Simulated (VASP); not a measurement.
**A series of single points on MoW**

System: MoW (2 atoms in the cell).
Method: Kohn-Sham DFT of a periodic cell, PBE, VASP PAW PBE potentials, recommended, no spin polarisation (VASP 6.6.1).

The 7 runs differ only in the geometry, by an even scaling of the cell at fixed fractional positions. The structure derives from a Materials Project entry.

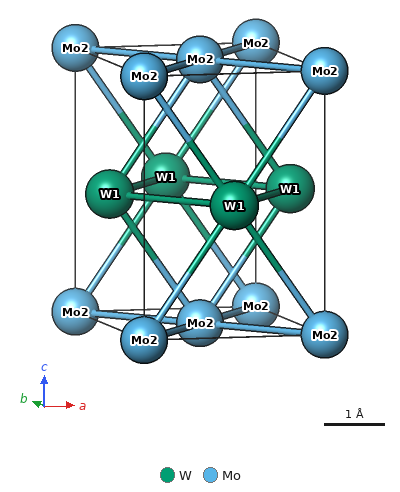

Figure 1. The structure of run 4 (ball-and-stick view of the cell 2 times as large as that of the calculation, set on its symmetry axes, seen slightly off an axis; atoms are numbered from 1 in the order of the input).

## INCAR of run 4
```
SYSTEM = MoW
PREC = Accurate ; ENCUT = 520
EDIFF = 1E-7 ; ISMEAR = -1
SIGMA = 0.05 ; LREAL = .FALSE.
LASPH = .TRUE. ; NELM = 80
ALGO = Normal ; ISIF = 2
LWAVE = .FALSE. ; LCHARG = .FALSE.
GGA = PE ; NBANDS = 21
```

## KPOINTS of run 4
```
regular mesh
0
G
  10 10 6
  0 0 0
```

## POSCAR of run 4
```
MoW
1.0
    1.5792827000     -2.2342993900      0.0000000000
    1.5792827000      2.2342993900      0.0000000000
    0.0000000000      0.0000000000      4.4865940400
W Mo
1 1
Direct
    0.5000000000      0.5000000000      0.5000000000
    0.0000000000      0.0000000000      0.0000000000
```

Command:
```bash
cat potpaw_PBE.64/W_sv/POTCAR potpaw_PBE.64/Mo_sv/POTCAR > POTCAR
mpirun -np 1 vasp_std > vasp.out
```

Lattice vectors (Å) and fractional positions of run 4:
```
   1.579283   -2.234299    0.000000
   1.579283    2.234299    0.000000
   0.000000    0.000000    4.486594
W   0.500000  0.500000  0.500000
Mo  0.000000  0.000000  0.000000
```

Run 5 has the same physical settings and fractional positions; its lattice vectors (Å) are:
```
   1.589742   -2.249097    0.000000
   1.589742    2.249097    0.000000
   0.000000    0.000000    4.516307
```

## Results, with one run withheld

```csv
run,volume per atom (Å³),"free energy per atom, from the lowest run given (meV)",pressure (GPa)
1,14.881,77.48,23.87
2,15.198,37.80,16.25
3,15.515,12.43,9.37
4,15.831,0.00,3.16
5,16.148,?,?
6,16.465,8.97,−7.49
7,16.781,28.19,−12.04
```

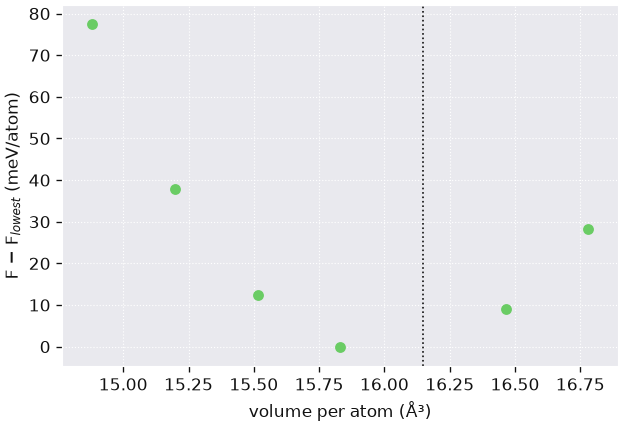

Figure 2. Free energy per atom of the runs given; the dotted line marks run 5.

What should run 5 give?

A cubic polynomial in V^(−2/3) (the Birch–Murnaghan form), fitted to the 6 runs given, misses them by at most 0.01 meV per atom. With x = V^(−2/3) − 0.15912 Å⁻², it reads F = 1.8954 + 4349.2 x + 1.2783e+06 x² + 4.2342e+05 x³ (meV per atom). At run 5 it gives −0.79 meV per atom, and the run itself gives −0.77. The slope of the fit gives a pressure −dF/dV of −2.35 GPa there, and the run prints −2.44 GPa. The two needn't agree exactly: the fit is approximate, and the printed stress carries an error of its own. The fit has its minimum at 16.011 Å³ per atom, where V d²F/dV² gives 281 GPa. Cell shape and fractional positions are held, so this is the stiffness under even scaling; the relaxed bulk modulus wasn't computed.

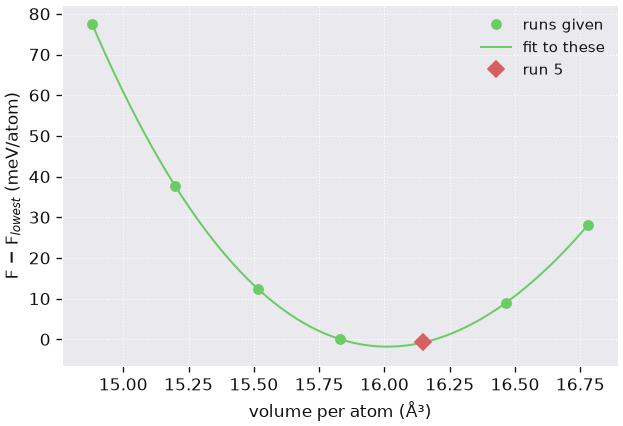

Figure 3. The fit and the withheld run.

## OSZICAR and lines of OUTCAR (run 5)
```
N       E                     dE             d eps       ncg     rms          rms(c)
DAV:   1     0.282165866199E+03    0.28217E+03   -0.16272E+04  5232   0.147E+03
DAV:   2    -0.168550817167E+02   -0.29902E+03   -0.29055E+03  5749   0.453E+02
DAV:   3    -0.251582705196E+02   -0.83032E+01   -0.81660E+01  5937   0.755E+01
DAV:   4    -0.252206469327E+02   -0.62376E-01   -0.62320E-01  5791   0.702E+00
DAV:   5    -0.252212743977E+02   -0.62746E-03   -0.62746E-03  5956   0.681E-01    0.242E+01
DAV:   6    -0.241100937552E+02    0.11112E+01   -0.18043E+00  5585   0.121E+01    0.837E+00
DAV:   7    -0.239309005435E+02    0.17919E+00   -0.88913E-01  5913   0.695E+00    0.149E+00
DAV:   8    -0.238886104207E+02    0.42290E-01   -0.30482E-01  5737   0.282E+00    0.103E+00
DAV:   9    -0.238808546098E+02    0.77558E-02   -0.22082E-02  5794   0.103E+00    0.289E-01
DAV:  10    -0.238806028461E+02    0.25176E-03   -0.11501E-03  5691   0.284E-01    0.881E-02
DAV:  11    -0.238806026618E+02    0.18434E-06   -0.41396E-05  5921   0.530E-02    0.313E-02
DAV:  12    -0.238806011530E+02    0.15088E-05   -0.78388E-06  5754   0.248E-02    0.882E-03
DAV:  13    -0.238806006745E+02    0.47848E-06   -0.10065E-06  5931   0.789E-03    0.209E-03
DAV:  14    -0.238806005326E+02    0.14191E-06   -0.38716E-08  2999   0.170E-03    0.673E-04
DAV:  15    -0.238806005370E+02   -0.43979E-08   -0.28579E-09  2919   0.567E-04
   1 F= -.23880601E+02 E0= -.23874691E+02  d E =-.118194E-01
[... from OUTCAR:]
  free energy    TOTEN  =       -23.88060054 eV
  energy without entropy =      -23.86878116  energy(sigma->0) =      -23.87469085
 E-fermi :  11.6626     XC(G=0): -13.3753     alpha+bet :-18.6188
  free  energy   TOTEN  =       -23.8806005370 eV
  energy  without entropy=      -23.8687811604  energy(sigma->0) =      -23.87469085
```

Notes: Spin–orbit coupling is left out, which matters for W.

Wall time of the runs with 2 atoms in the input: PBE equation of state (6 runs), 52 to 93 s each; PBE single point, 79 s. They ran on one MPI rank of Intel Xeon Platinum 8375C (Ice Lake). The times give a sense of scale, and aren't a controlled comparison. The hosts were shared with other jobs, which can slow a run.
